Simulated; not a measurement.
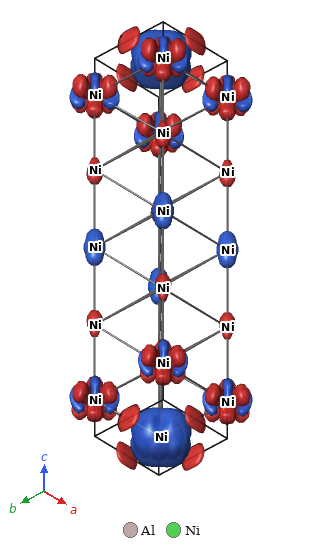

Figure 1: Al2Ni3. Isosurfaces of the spin density at +0.008 (blue) and −0.008 e/Å³ (red), seen at an oblique angle. Sticks mark near contacts.

Space group P4/mmm; a cell that goes back to a database of computed crystals (as listed there, or changed since), not necessarily the ambient phase; spin-polarised.

These are results of an electronic-structure code, DFT r2SCAN, scalar-relativistic, plane waves, PAW, not measurements.

In a PAW calculation such maps are meaningful between the atoms, not at the nuclei.

```yaml
crystal:
  lattice:
    - [2.86174, 0.00000, 0.00000]
    - [0.00000, 2.86174, 0.00000]
    - [0.00000, 0.00000, 14.00633]
  atoms:
    - { symbol: Al, position: [0.50000, 0.50000, 0.19095] }
    - { symbol: Al, position: [0.50000, 0.50000, 0.39745] }
    - { symbol: Al, position: [0.50000, 0.50000, 0.60255] }
    - { symbol: Al, position: [0.50000, 0.50000, 0.80905] }
    - { symbol: Ni, position: [0.00000, 0.00000, 0.90398] }
    - { symbol: Ni, position: [0.00000, 0.00000, 0.09602] }
    - { symbol: Ni, position: [0.00000, 0.00000, 0.29504] }
    - { symbol: Ni, position: [0.00000, 0.00000, 0.50000] }
    - { symbol: Ni, position: [0.00000, 0.00000, 0.70496] }
    - { symbol: Ni, position: [0.50000, 0.50000, 0.00000] }
```

### Describe the spin distribution.

The largest spin moments sit on Ni: +0.5 μB in one cell of 10 atoms: parallel main moments, as they must be, since the calculation's own cell holds one magnetic site. The cell of the calculation (10 atoms) carries 0.5 μB of net spin moment.

Run time: the run behind this (10 atoms in its input, 3 SCF iterations) needed 3 min (wall time) on 2 threads of Intel Xeon 6975P-C (Granite Rapids), with a peak memory of 2.5 GiB. The command was `dft run input.yaml --threads 2 --pin off --max-ram 5120MiB --backend cpu --events-out ev --progress --plain --runs-dir out`. The host was shared, and the program was a development build.
